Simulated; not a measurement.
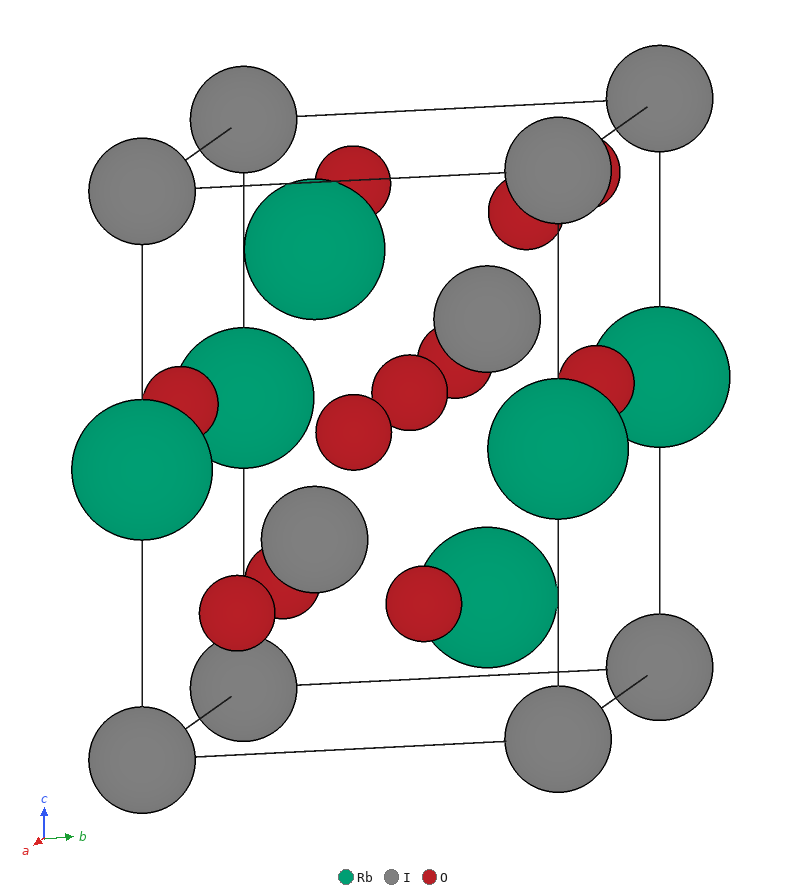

An orthographic spheres-only view of the structure, slightly off an axis. The lines enclose the conventional unit cell; boundary atoms appear with their images.

RbIO₃, space group R3m (No. 160), a = 6.174 Å, b = 6.174 Å, c = 8.214 Å, α = 90.00°, β = 90.00°, γ = 120.00°. Origin of the cell: a structure listed in the Materials Project. The cell was then strained or its atoms displaced on purpose. It was run through an electronic-structure code as a DFT input.

This one geometry was computed with an electronic-structure code (DFT, plane waves, PAW) at three levels of theory: r2SCAN, PBE and HSE06. It was relaxed with r2SCAN and then strained.

Which level gives the highest pressure at this volume, and what does that say about its equilibrium volume?

Answer. Highest: PBE (5.1 GPa), which points to the largest equilibrium volume. Lowest, with the smallest volume: HSE06 (0.7 GPa). Levels within 0.5 GPa of each other can't be told apart.

How does the band gap change with the level of theory?

Answer. PBE: a gap of 2.48 eV, direct; r2SCAN: a gap of 2.80 eV, direct; HSE06: a gap of 3.51 eV, direct.

Collect the results in a table.

Answer.
| level | cutoff (eV) | k-mesh of the run's cell | gap (eV) | pressure (GPa) |
| --- | --- | --- | --- | --- |
| r2SCAN | 500 | 6×6×6 | 2.80 | 1.5 |
| PBE | 420 | 6×6×6 | 2.48 | 5.1 |
| HSE06 | 420 | 4×4×4 | 3.51 | 0.7 |

Gaps are taken on the k-mesh, the band path or extra points of each run.

Wall-clock times with 5 atoms in the input: PBE single point, 2.5 s; r2SCAN single point, 6.8 s; HSE06 single point, 47 s. They ran on 4 threads of Arm Neoverse V2. Launch command: `dft run input.yaml --threads 4 --pin off --max-ram 4608MiB --backend cpu --events-out ev --progress --plain --runs-dir out`. This isn't a like-for-like benchmark. The hosts were shared, and the program was a development build.
